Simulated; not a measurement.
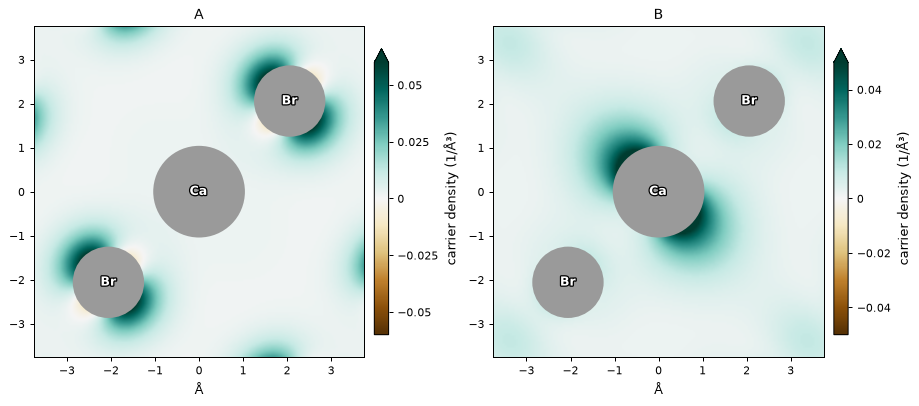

CaBr2, doped once with holes and once with electrons (0.2 e in the calculation's cell of 6 atoms, uniform background, atoms fixed). Each panel shows the carrier's density (positive where it sits) on the (001) plane of the conventional cell; grey discs cover the cores. Cores are masked to 1.0 Å (Ca) and 0.8 Å (Br).

Space group P4_2/mnm. The cell comes from a database of computed structures, not from a measurement.

Level of theory: DFT PBEsol, scalar-relativistic, plane waves, PAW.

Question: Which panel shows the hole and which the electron?

Answer: A is the hole: outside the cores it is densest at the edge of the masked core of Br; it divides as Br about 95 % and Ca little. B is the electron: outside the cores it is densest at the edge of the masked core of Ca; it divides as Br about 70 % and Ca about 30 %. Shares are sums over atomic cells sized by the Bader volumes, which fill 15 % (Ca) and 85 % (Br) of the cell, so only an excess over these marks a preference; they are shares of the net change, screening included, and the band-edge orbitals themselves can be more concentrated.

Run times: 3 timed runs behind this (inputs of 6 atoms) took 60 to 68 s of wall time each, on 2 threads of Intel Xeon at 2.5 GHz (Skylake/Cascade Lake). Launch command: `dft run input.yaml --threads 2 --pin off --max-ram 4096MiB --backend cpu --events-out ev --progress --plain --runs-dir out`. The hosts were shared, so the times are rough. The program was a development build.
